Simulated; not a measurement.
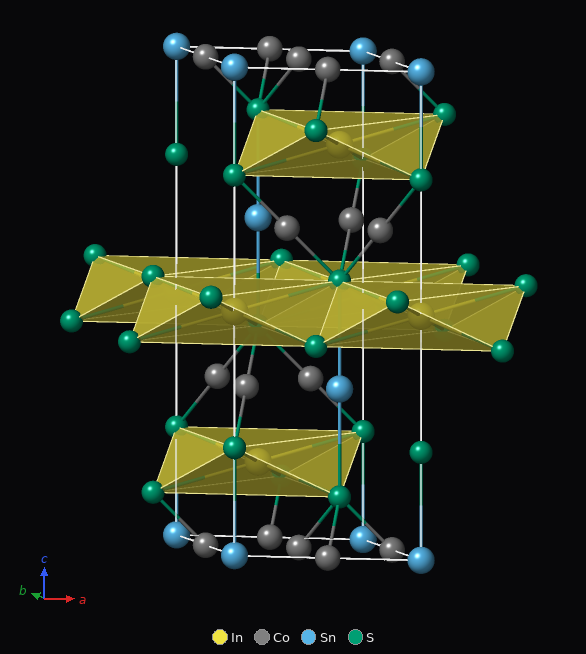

An orthographic polyhedral view of the structure, slightly off an axis. The conventional unit cell is drawn as a box. A few atoms beyond the faces are included.

InCo3SnS2, space group R-3m (No. 166), a = 5.252 Å, b = 5.252 Å, c = 13.527 Å, α = 90.00°, β = 90.00°, γ = 120.00°. Starting structure: a structure listed in the Materials Project. Earlier steps of the study may have refined or changed the cell and positions. It went into a calculation with the program.

This one geometry was computed with an electronic-structure code (DFT, plane waves, PAW) at six levels of theory: r2SCAN, HSE06, PBE, dielectric-dependent PBE0 (fraction 1/eps_inf of PBE), Hartree-Fock and LDA. It was relaxed beforehand with r2SCAN.

**Which level gives the highest pressure at this volume, and what does that say about its equilibrium volume?**

Highest: Hartree-Fock (22.0 GPa), which points to the largest equilibrium volume. Lowest, with the smallest volume: LDA (-6.8 GPa). Levels within 0.5 GPa of each other can't be told apart.

**How does the band gap change with the level of theory?**

LDA: a gap of 0.18 eV, indirect; PBE: a gap of 0.19 eV, indirect; r2SCAN: a gap of 0.25 eV, indirect; dielectric-dependent PBE0 (fraction 1/eps_inf of PBE): a gap of 0.28 eV, indirect; HSE06: a gap of 0.72 eV, indirect; Hartree-Fock: a gap of 2.51 eV, indirect.

**Collect the results in a table.**

| level | cutoff (eV) | k-mesh of the run's cell | gap (eV) | pressure (GPa) |
| --- | --- | --- | --- | --- |
| r2SCAN | 500 | 6×6×6 | 0.25 | 0.0 |
| HSE06 | 420 | 4×4×4 | 0.72 | -1.1 |
| PBE | 420 | 6×6×6 | 0.19 | 3.4 |
| dielectric-dependent PBE0 (fraction 1/eps_inf of PBE) | 420 | 4×4×4 | 0.28 | 2.8 |
| Hartree-Fock | 420 | 4×4×4 | 2.51 | 22.0 |
| LDA | 420 | 6×6×6 | 0.18 | -6.8 |

Gaps are taken on the k-mesh, the band path or extra points of each run.

Timing: 6 timed runs behind this (inputs of 7 atoms) took 2.1 s to 1.8 min of wall time each (median 43 s), on 4 threads of AMD EPYC 9R45 (Zen 5). For example: LDA single point, 2.1 s; PBE band structure, 2.5 s; r2SCAN single point, 4.2 s; HSE06 single point, 81 s. Launch command: `dft run input.yaml --threads 4 --pin off --max-ram 7372MiB --backend cpu --events-out ev --progress --plain --runs-dir out`. The times give a sense of scale, and aren't a controlled comparison. The hosts were shared, and the program was a development build.
